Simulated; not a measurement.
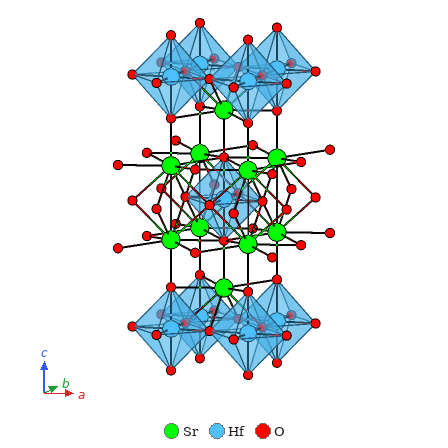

System: Sr₂HfO₄, space group I4/mmm (No. 139). The picture shows the conventional cell.

Input of the run:
```
crystal:
  lattice:
    - [-2.0396580376, 2.0396580376, 6.3218659903]
    - [2.0396580376, -2.0396580376, 6.3218659903]
    - [2.0396580376, 2.0396580376, -6.3218659903]
  atoms:
    - { symbol: Sr, position: [0.6471163877, 0.6471163877, 0.0] }
    - { symbol: Sr, position: [0.3528836123, 0.3528836123, 0.0] }
    - { symbol: Hf, position: [0.0, 0.0, 0.0] }
    - { symbol: O, position: [0.5, 0.0, 0.5] }
    - { symbol: O, position: [0.0, 0.5, 0.5] }
    - { symbol: O, position: [0.8348456423, 0.8348456423, 0.0] }
    - { symbol: O, position: [0.1651543577, 0.1651543577, 0.0] }
kpoints:
  mp_grid: { grid: [6, 6, 6] }
hamiltonian:
  xc: pbesol
scf:
  occupations: { method: fixed }
phonons:
  method: dfpt
  dielectric: true
  qpoints: [[0, 0, 0]]
  rigid_motions: translations
```

Run as:
```bash
dft run input.yaml --threads 4 --pin off --max-ram 6451MiB --backend cpu --events-out ev --progress --plain --runs-dir out
```

Calculation: perturbation theory at the zone centre of a relaxed insulator, optical modes (intensities summed over a level), dielectric tensors and Born charges, a negative frequency is imaginary, spin-unpolarised plane waves. Level: PBEsol.

periodic directions 3; potentials PAW; wave cutoff 420 eV; k mesh 6×6×6.

What does the calculation give for the infrared spectrum of the zone-centre phonons?

The strongest infrared line is at 614.3 cm⁻¹, followed by 188.2 (71 % of it), 15.2 (64 % of it) and 272.7 (61 % of it).

| frequency (cm⁻¹) | degeneracy | infrared ((debye/Å)²/amu) |
| --- | --- | --- |
| 15.2 | 2 | 28.9 |
| 66.7 | 2 | 0 |
| 140.7 | 2 | 0.066 |
| 160.6 | 1 | 4.3 |
| 188.2 | 2 | 32.1 |
| 203.1 | 1 | 0 |
| 216.5 | 1 | 0 |
| 223.1 | 2 | 0 |
| 272.7 | 1 | 27.4 |
| 485.6 | 1 | 21.8 |
| 596.8 | 1 | 0 |
| 614.3 | 2 | 45.1 |

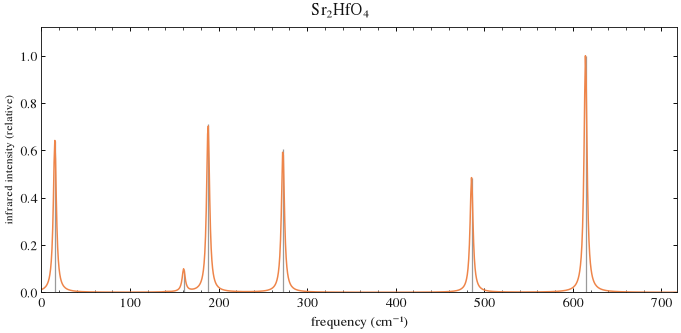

Lines are broadened by Lorentzians of 4.1 cm⁻¹ full width; the spectrum is scaled to its strongest line. These are zero-field (TO) frequencies; inactive modes don't show.

The PBEsol phonon run behind this took 2 min of wall time on 4 threads of AMD EPYC 9R45 (Zen 5), with a peak memory of 2.4 GiB. The host was shared, and the program was a development build.
